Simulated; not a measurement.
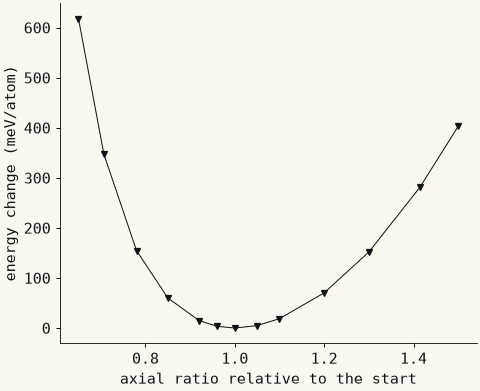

The plot gives the computed energy change against relative axial ratio.

How it was computed, with an electronic-structure code: deformation of a crystal at fixed volume, lengths along the axis scaled against those across it, fractional coordinates fixed, by plane-wave density functional theory with PAW datasets, free energies less that of the undisturbed cell, pressure positive in compression; scalar-relativistic. Level: r2SCAN, no spin polarisation.

### For which of these solids was it computed?
A. Y, Fm-3m (No. 225), 30.7 Å³/atom, path tetragonal
B. YTe, Fm-3m (No. 225), 28.3 Å³/atom, path trigonal
C. CsCl, Pm-3m (No. 221), 35.0 Å³/atom, path tetragonal

C, CsCl: energy change from 0 meV/atom to 618 meV/atom. The others give: YTe, energy change from 0 meV/atom to 1052 meV/atom; Y, energy change from 0 meV/atom to 360 meV/atom.

For CsCl, limits of the calculation: reference crystal is not relaxed.

For Y, limits of the calculation: reference crystal is not relaxed.

For YTe, limits of the calculation: reference crystal is not relaxed.

Time and hardware: 36 of the runs behind this (r2SCAN single point) took 4.5 to 63 s of wall time each (median 19 s), on one thread of Arm Neoverse V1 or Arm Neoverse V2. The hosts were shared, so the times are rough. The program was a development build.
